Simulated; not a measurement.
Take the following structure.

```yaml
crystal:
  lattice:
    - [3.08912, 0.00000, 0.00000]
    - [-1.54456, 2.67526, 0.00000]
    - [0.00000, 0.00000, 22.43824]
  atoms:
    - { symbol: Hf, position: [0.00000, 0.00000, 0.78057] }
    - { symbol: Hf, position: [0.33333, 0.66667, 0.88609] }
    - { symbol: Hf, position: [0.00000, 0.00000, 0.00000] }
    - { symbol: N, position: [0.66667, 0.33333, 0.94382] }
    - { symbol: N, position: [0.66667, 0.33333, 0.72285] }
    - { symbol: Hf, position: [0.66667, 0.33333, 0.11391] }
    - { symbol: Hf, position: [0.00000, 0.00000, 0.21943] }
    - { symbol: Hf, position: [0.66667, 0.33333, 0.33333] }
    - { symbol: N, position: [0.33333, 0.66667, 0.27715] }
    - { symbol: N, position: [0.33333, 0.66667, 0.05618] }
    - { symbol: Hf, position: [0.33333, 0.66667, 0.44724] }
    - { symbol: Hf, position: [0.66667, 0.33333, 0.55276] }
    - { symbol: Hf, position: [0.33333, 0.66667, 0.66667] }
    - { symbol: N, position: [0.00000, 0.00000, 0.61048] }
    - { symbol: N, position: [0.00000, 0.00000, 0.38952] }
```

Characterise the structure given above.

Answer. The solid is Hf3N2. Its lattice is rhombohedral (trigonal R), its space group R-3m (No. 166). One cell contains 9 Hf, 6 N, 15 atoms in all. The coordination shell of N holds six Hf in an octahedral arrangement at 2.18 to 2.20 Å. Hf takes two kinds of site: 6c with twelve Hf and three N (2.96 to 3.12 Å to Hf, 2.20 Å to N); 3a with twelve Hf and six N (3.09 to 3.12 Å to Hf, 2.18 Å to N). The bonds build a three-dimensional framework.

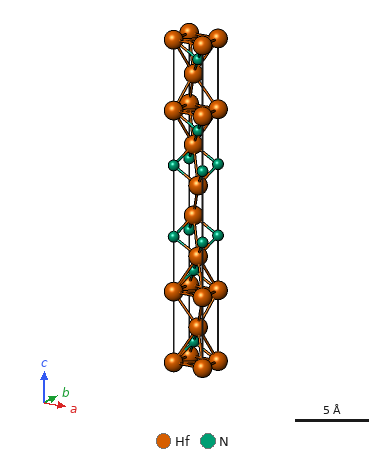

A ball-and-stick picture of a crystal structure, seen slightly off an axis. Lines trace the edges of the conventional unit cell.

The initial geometry was a structure listed in the Materials Project. It was relaxed at fixed volume with the program, DFT PBE, scalar-relativistic, plane waves, PAW.

At this level of theory the cell isn't at rest (compressed, at 34 GPa), so its distances can differ from those at equilibrium, the more so the softer the solid.

Timing: the PBE fixed-volume relaxation behind this (5 atoms in its input) took 89 s on one thread of Intel Xeon 6975P-C (Granite Rapids), with a peak memory of 0.74 GiB. Command: `dft run input.yaml --threads 1 --pin off --max-ram 2560MiB --backend cpu --events-out ev --progress --plain --runs-dir out`. The host was shared with other jobs. The program was a development build.
